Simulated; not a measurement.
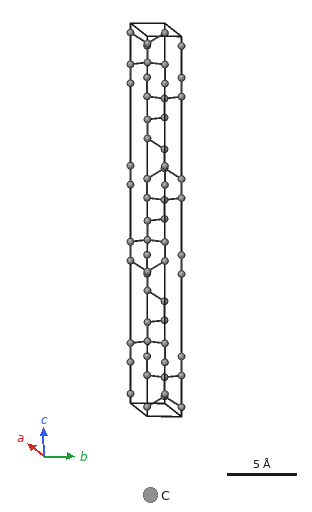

Starting structure of crystalline C (set up in R-3m). Style: ball-and-stick. Shown: the conventional cell (3 times the calculation's cell), from a free direction. Lengths and directions refer to the drawn axes.

The calculation used DFT PBE, scalar-relativistic, plane waves, PAW.

The input:
```yaml
crystal:
  lattice:
    - [1.2610515868, 0.7280684731, 10.29643]
    - [-1.2610515868, 0.7280684731, 10.29643]
    - [0.0, -1.4561369462, 10.29643]
  atoms:
    - { symbol: C, position: [0.025, 0.025, 0.025] }
    - { symbol: C, position: [0.975, 0.975, 0.975] }
    - { symbol: C, position: [0.1083, 0.1083, 0.1083] }
    - { symbol: C, position: [0.8917, 0.8917, 0.8917] }
    - { symbol: C, position: [0.1583, 0.1583, 0.1583] }
    - { symbol: C, position: [0.8417, 0.8417, 0.8417] }
    - { symbol: C, position: [0.375, 0.375, 0.375] }
    - { symbol: C, position: [0.625, 0.625, 0.625] }
    - { symbol: C, position: [0.425, 0.425, 0.425] }
    - { symbol: C, position: [0.575, 0.575, 0.575] }
basis:
  ecutwfc: 420
kpoints:
  mp_grid: { grid: [12, 12, 12] }
hamiltonian:
  xc: pbe
scf:
  occupations: { method: gaussian, width: 0.02 }
output:
  forces: true
  stress: true
  eigenvalues: true
  write_density: true
  write_potential: true
  elf: true
  volumetric_format: npy
relax:
  adjacent_minimum: "off"
  f_tol: 0.005
  max_steps: 80
  cell: { stress_tol: 0.05 }
```

Run as
```bash
dft run input.yaml --threads 2 --pin off --max-ram 5120MiB --backend cpu --events-out ev --progress --plain --runs-dir out
```

What does the optimiser find from here?

The largest moves relative to the cell, 0.012 Å, are those of C3 and C4. C3 goes along +c. Cell: a = b 2.522 → 2.519 Å (−0.1 %), c 30.889 → 31.100 Å (+0.7 %). Volume +0.5 %. Near-neighbour distances that change, for instance: C7–C9 1.544 → 1.569 Å. The space group stays R-3m (No. 166). After 5 accepted moves (7 points after the start) the energy has fallen by 2.1 meV per atom. Largest force component: 0.36 eV/Å at the start, 0.00012 eV/Å at the end. The pressure goes from 2.15 to 0.00 GPa. The SCF was repeated twice at an unchanged geometry on a basis and grid sized afresh for the cell, which shifted the energy by 0.2 meV per atom at most.

Step by step:

| step | E − E(0), meV/atom | largest force component, eV/Å | pressure, GPa | volume, Å³/atom | note |
| --- | --- | --- | --- | --- | --- |
| 0 | 0.00 | 0.3561 | 2.15 | 5.672 |  |
| 1 | -1.48 | 0.3411 | 0.74 | 5.688 |  |
| 2 | -1.84 | 0.1735 | 0.33 | 5.694 |  |
| 3 | -1.92 | 0.0260 | 0.03 | 5.698 |  |
| 4 | -1.92 | 0.0003 | 0.00 | 5.698 |  |
| 5 | -2.11 | 0.0014 | 0.05 | 5.698 | same geometry, new basis |
| 6 | -2.10 | 0.0001 | 0.00 | 5.699 |  |
| 7 | -2.11 | 0.0001 | 0.00 | 5.699 | same geometry, new basis |

Time and hardware: a run of the PBE cell relaxation behind this (10 atoms in its input) needed 93 s of wall time on 2 threads of Arm Neoverse V1, with a peak memory of 0.51 GiB. The host was shared, so the time is rough. The program was a development build.
